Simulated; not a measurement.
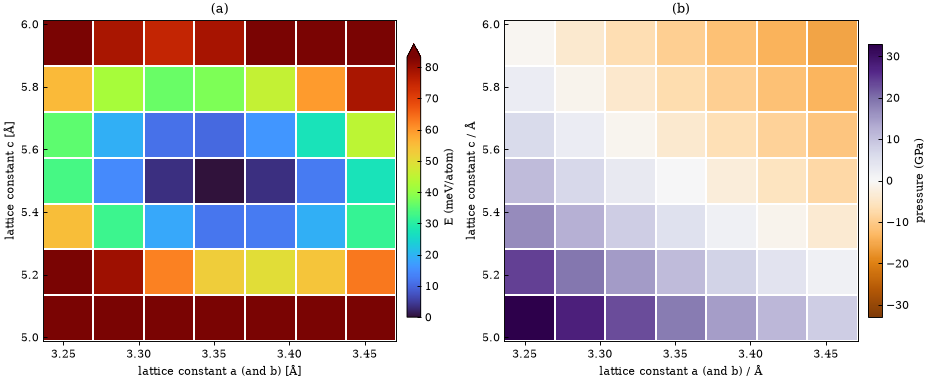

InGaN2 (P3m1, No. 156; 4 atoms in the cell). 
- The energy is mapped over the lattice constants a and c of the conventional cell.
- Coordinates scanned: (1) lattice constant a (and b); (2) lattice constant c.
- Nothing is relaxed (fractional coordinates fixed).
- The scan uses a 7 × 7 grid.
- Points are written as (first, second).
- All energies are given in meV/atom relative to the lowest grid point.
- The band gap closes in part of the range.
- Method: DFT PBEsol, scalar-relativistic, plane waves, PAW. Settings: cutoff 520 eV, k-mesh 12×12×6 in the order of the run's cell vectors, gaussian smearing 0.03 eV, no spin polarisation.

Panel (a) is the energy; panel (b) is the computed pressure, in GPa.

The picture shows one coloured cell a grid point, one colour for all values above the top of the scale.

> How does the pressure vary over the map, and what is it at the lowest grid point?

It runs from −15.5 GPa at (3.454 Å, 5.941 Å) to 33.0 GPa at (3.253 Å, 5.061 Å). At the lowest grid point, (3.354 Å, 5.501 Å), it is 0.0 GPa.

```csv
"lattice constant c ↓, lattice constant a (and b) →",3.253,3.287,3.320,3.354,3.387,3.421,3.454
5.941,−0.6,−3.9,−6.8,−9.4,−11.7,−13.7,−15.5
5.794,2.5,−1.1,−4.2,−7.0,−9.5,−11.6,−13.6
5.647,6.3,2.5,−0.9,−3.9,−6.6,−8.9,−11.0
5.501,11.0,6.9,3.3,0.0,−2.9,−5.5,−7.8
5.354,16.9,12.4,8.5,4.9,1.7,−1.1,−3.6
5.207,24.1,19.3,14.9,11.1,7.6,4.5,1.7
5.061,33.0,27.7,23.0,18.7,14.9,11.4,8.3
```

PAW datasets: the set soft_1.

Time and hardware: the run behind this (4 atoms in its input) took 15 min (wall time) on one thread of Intel Xeon Platinum 8175M (Skylake/Cascade Lake). Command: `dft run input.yaml --threads 1 --pin off --max-ram 2048MiB --backend cpu --events-out ev --progress --plain --runs-dir out`. The host was shared, so the time is rough. The program was a development build.
